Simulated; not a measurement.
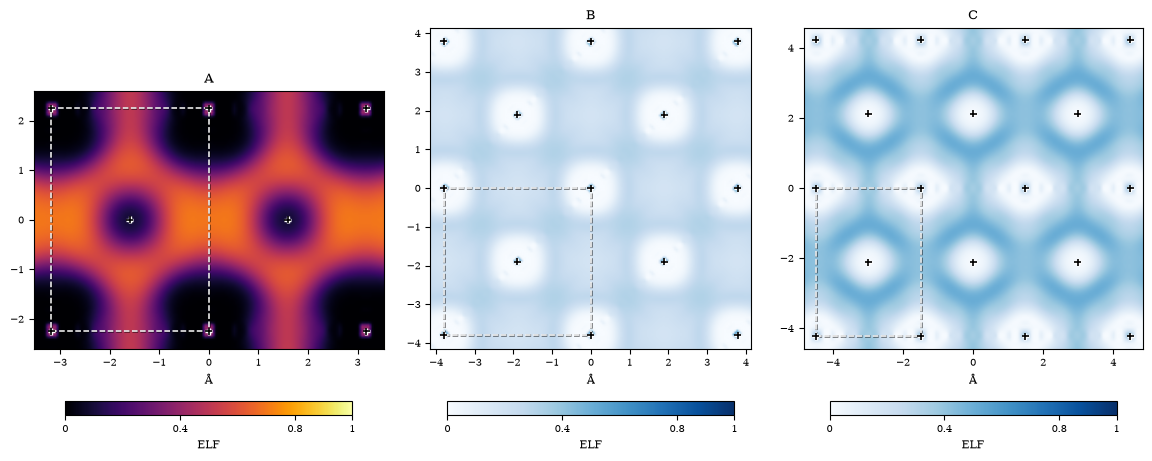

The ELF of 3 systems, each on a plane through atoms (crosses mark nuclei in the plane).

Level of theory: Kohn-Sham DFT of a periodic cell, PBEsol, all-electron PAW datasets made for the crystal.

System 1: AlRu, the (101) plane of the conventional cell. Space group Pm-3m; computed pressure about −3 GPa in this cell.

```yaml
crystal:
  lattice:
    - [2.99160, 0.00000, 0.00000]
    - [0.00000, 2.99160, 0.00000]
    - [0.00000, 0.00000, 2.99160]
  atoms:
    - { symbol: Ru, position: [0.50000, 0.50000, 0.50000] }
    - { symbol: Al, position: [0.00000, 0.00000, 0.00000] }
```

System 2: TiAl, the (11̄0) plane of the conventional cell. Space group Pm-3m; a cell that goes back to a database of computed crystals (as listed there, or changed since), not necessarily the ambient phase; computed pressure about −2 GPa in this cell.

```
Ti Al
1.0
     3.17906    0.00000    0.00000
     0.00000    3.17906    0.00000
     0.00000    0.00000    3.17906
Ti Al
1 1
Cartesian
  0.0000 0.0000 0.0000
  1.5895 1.5895 1.5895
```

System 3: Rh, the (100) plane of the conventional cell. Space group Fm-3m; computed pressure about −4 GPa in this cell.

```
Rh
1.0
     3.79570    0.00000    0.00000
     0.00000    3.79570    0.00000
     0.00000    0.00000    3.79570
Rh
4
Cartesian
  0.0000 0.0000 0.0000
  1.8979 1.8979 0.0000
  1.8979 0.0000 1.8979
  0.0000 1.8979 1.8979
```

> Which map belongs to which system?

Panel A is system 2, TiAl: the plane holds Ti and Al. Ti–Al (2.75 Å): the ELF is about 0.35 at the midpoint. Panel B is system 3, Rh: the plane holds Rh. Rh–Rh (2.68 Å): the ELF is about 0.30 at the midpoint. Panel C is system 1, AlRu: the plane holds Ru and Al. Al–Ru (2.59 Å): the ELF is about 0.40 at the midpoint.

Cost: 3 timed runs behind this (PBEsol band structure) needed 3.7 to 7.2 s of wall time each, on one thread of AMD EPYC 9R45 (Zen 5) or Arm Neoverse V1. Launch command: `dft run input.yaml --threads 1 --pin off --max-ram 3072MiB --backend cpu --events-out ev --progress --plain --runs-dir out`. The hosts were shared, and the program was a development build.
